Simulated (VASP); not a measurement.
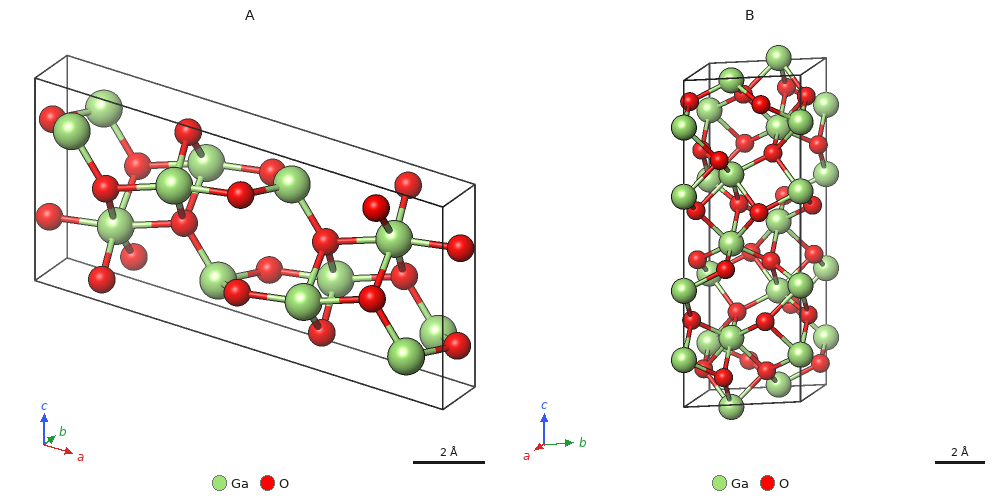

Two structures of Ga2O3, each relaxed (cell and atoms) at zero pressure; conventional cells in solid outline, small ones repeated, each panel with its own scale. Alike in all runs: VASP 6.6.1; functional PBE; VASP's PAW PBE potentials, release 64 (Ga_d, O); cutoff 600 eV; occupations gaussian, width 0.03 eV; no spin polarisation; no spin-orbit coupling.

Name the structure in each panel.

A: 20 atoms a cell on a base-centred monoclinic lattice, C2/m; B: corundum, R-3c.

Rank them by energy, lowest first.

A, then B (+28 meV/atom), static energies at zero smearing.

Could pressure favour another of these structures?

B is denser (10.1 against 11.0 Å³/atom), so pressure favours it. Setting PΔV equal to ΔE at fixed volumes gives a first estimate of 5 GPa for the crossing; compression of both forms, other phases and heat would move it.

Collect the results in a table.

| panel | space group | E − E(lowest) (meV/atom) | volume (Å³/atom) | gap (eV) |
| --- | --- | --- | --- | --- |
| A | C2/m | 0 | 11.0 | 1.97 |
| B | R-3c | 28 | 10.1 | 2.37 |

The starts are database entries or structure types tried for this composition, and the most stable form need not be among them. Approximate functionals can misorder forms that lie within a few tens of meV/atom, as they do the rutile and anatase forms of TiO₂. Gaps are the least found among the computed k-points; where the band edges lie elsewhere, the true gap is smaller, at times by an eV.

Caveat: semilocal functionals give gaps below the measured ones.

Of two timed runs behind this (PBE cell relaxation; inputs of 10 atoms), the shorter took 5.8 min of wall time and the longer 90 min, on 2 to 4 MPI ranks of Intel Xeon 6975P-C (Granite Rapids) or Intel Xeon Platinum 8488C (Sapphire Rapids). Launch command of the longer: `mpirun -np 4 vasp_std > vasp.out`. The hosts were shared with other jobs, which can slow a run.
